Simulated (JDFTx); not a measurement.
**Energy of BAs along an even scaling of the cell**

System: BAs (2 atoms in the cell).
Method: Kohn-Sham DFT of a periodic cell, PBEsol, PseudoDojo-SR-PBEsol-0.4.1-standard, no spin polarisation (JDFTx 1.7.0 (patched build)).

The 7 runs differ only in the geometry, by an even scaling of the cell at fixed fractional positions. The structure derives from an entry of the Crystallography Open Database.

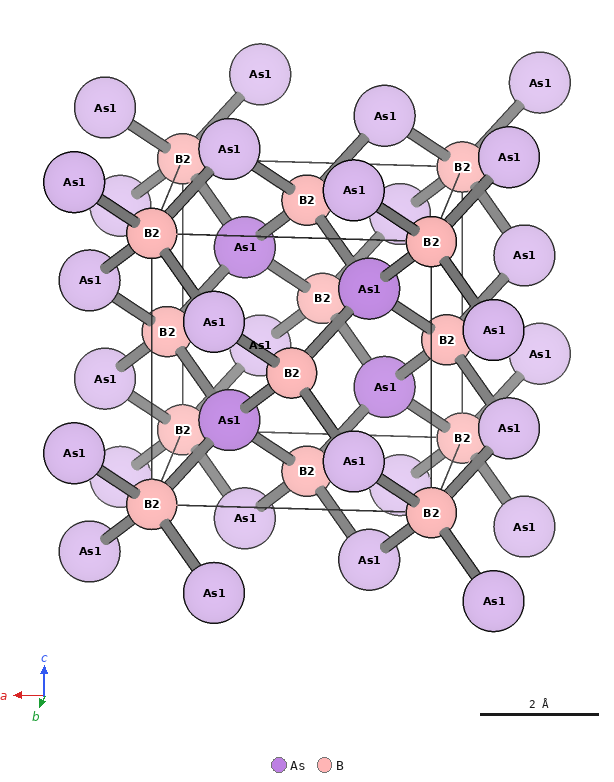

Figure 1. The structure of run 4 (ball-and-stick view of the cell 4 times as large as that of the calculation, set on its symmetry axes, seen at an oblique angle; neighbours outside the cell are drawn fainter; atoms are numbered from 1 in the order of the input). An atom can appear more than once, as a periodic image.

**Input of run 4**
```
lattice \
    0.0000000000     4.5136108487     4.5136108487 \
    4.5136108487     0.0000000000     4.5136108487 \
    4.5136108487     4.5136108487     0.0000000000
coords-type Lattice
ion As     0.7500000000     0.7500000000     0.7500000000 1
ion B      0.0000000000     0.0000000000     0.0000000000 1

ion-species pseudo/As.upf
ion-species pseudo/B.upf
elec-cutoff 42 336
elec-ex-corr gga-PBEsol
kpoint-folding 10 10 10
elec-smearing Fermi 0.0018374661
elec-n-bands 15
electronic-SCF nIterations 100 energyDiffThreshold 1e-09
electronic-minimize nIterations 30 energyDiffThreshold 1e-7
forces-output-coords Cartesian

dump-name run.$VAR
dump End Ecomponents EigStats BandEigs Kpoints Forces Stress
```

Command:
```bash
jdftx -c 1 -i BAs.in -o BAs.out
```

Lattice vectors (Å) and fractional positions of run 4:
```
   0.000000    2.388500    2.388500
   2.388500    0.000000    2.388500
   2.388500    2.388500    0.000000
As  0.750000  0.750000  0.750000
B   0.000000  0.000000  0.000000
```

Run 2 differs from it as follows:
```diff
-    0.0000000000     4.5136108487     4.5136108487 \
-    4.5136108487     0.0000000000     4.5136108487 \
-    4.5136108487     4.5136108487     0.0000000000
+    0.0000000000     4.4526086295     4.4526086295 \
+    4.4526086295     0.0000000000     4.4526086295 \
+    4.4526086295     4.4526086295     0.0000000000
```

**Results, with one run withheld**

| run | volume per atom (Å³) | free energy per atom, from the lowest run given (meV) | pressure (GPa) | gap on the mesh (eV) |
| --- | --- | --- | --- | --- |
| 1 | 12.809 | 19.76 | 8.93 | 1.03 |
| 2 | 13.081 | ? | ? | ? |
| 3 | 13.354 | 1.22 | 2.18 | 1.08 |
| 4 | 13.626 | 0.00 | −0.72 | 1.10 |
| 5 | 13.899 | 3.46 | −3.33 | 1.11 |
| 6 | 14.171 | 11.14 | −5.68 | 1.13 |
| 7 | 14.444 | 22.63 | −7.81 | 1.15 |

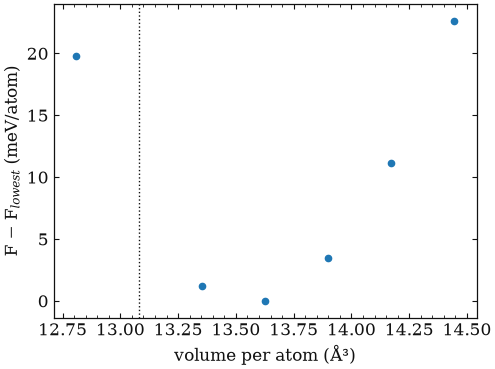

Figure 2. Free energy per atom of the runs given; the dotted line marks run 2.

Fit the runs given and predict run 2.

A cubic polynomial in V^(−2/3) (the Birch–Murnaghan form), fitted to the 6 runs given, misses them by at most 0.01 meV per atom. With x = V^(−2/3) − 0.17466 Å⁻², it reads F = 0.49503 − 1054.7 x + 4.3099e+05 x² + 1.7154e+05 x³ (meV per atom). At run 2 it gives 7.63 meV per atom, and the run itself gives 7.62. The slope of the fit gives a pressure −dF/dV of 5.40 GPa there, and the run prints 5.38 GPa. The fit has its minimum at 13.557 Å³ per atom, where V d²F/dV² gives 140 GPa: the bulk modulus at this level, since symmetry fixes the shape and the positions. The gap on the mesh goes, without turning, from 1.03 eV in run 1 to 1.15 eV in run 7; run 2 has 1.05 eV. These are gaps of this functional on this mesh, which can miss the band edges; they aren't the measured gap.

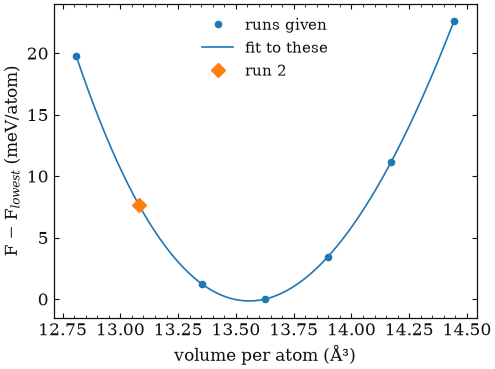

Figure 3. The fit and the withheld run.

**Some lines of the output (run 2)**
```
[...]
unit cell volume = 176.552
     Etot =      -98.8197847872944948
        F =      -98.8197847969817502
	HOMO-LUMO gap: +0.038769
	Optical gap  : +0.121556 at state 0 ( [ +0.000000 +0.000000 +0.000000 ] spin 0 )
```

Timing: 7 timed runs behind this (PBEsol equation of state; inputs of 2 atoms) took 33 to 37 s of wall time each (median 36 s), on one thread of AMD EPYC 9R45 (Zen 5). The hosts were shared, so the times are rough.
